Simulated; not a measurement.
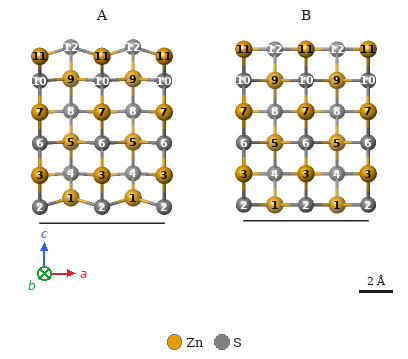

Two geometries of a slab of composition ZnS (cut from the F-43m phase), drawn at one scale. One is the start of a relaxation, the other its converged end. The picture is a ball-and-stick view of the 2 × 1 repeat of the cell, outlined in the plane, without the vacuum, seen along the b axis.

The calculation used an electronic-structure code, DFT PBE, scalar-relativistic, plane waves, PAW. (plane-wave cutoff 420 eV; k-point mesh 7 × 5 × 1; occupations gaussian; smearing width 0.05 eV; no spin polarisation; dipole correction; atoms relaxed in a fixed cell; force threshold 0.02 eV/Å; at most 60 steps)

Q: Which one is relaxed?

A: Structure A is the relaxed one. Case: (1 1 0) slab, atoms relaxed. The slab is the (1 1 0) face of ZnS. The energy falls by 0.955 eV per cell of the calculation in 4 accepted moves (5 points after the start). The largest force component goes from 1.2 to 0.014 eV/Å. 1 step only repeated the SCF at the same geometry. The largest moves relative to the structure's centre, 0.52 Å, are those of Zn1 and Zn11. Zn11 goes at 34° to the normal (−c side). Largest moves by element: Zn 0.52 Å, S 0.14 Å. The lattice vectors keep their values. Among the contacts that change: Zn11–S12 2.357 → 2.275 Å, S10–Zn11 2.357 → 2.301 Å, S8–Zn9 2.357 → 2.404 Å, S2–Zn3 2.357 → 2.334 Å. Among the angles between lasting bonds that change: Zn1–S2–Zn3 109.5° → 92.7°, Zn1–S4–Zn5 109.5° → 96.0°, S2–Zn1–S4 109.5° → 121.3°. The run took 6.2 min on 1 thread of Arm Neoverse V1, on a shared host, peak memory 0.74 GiB.
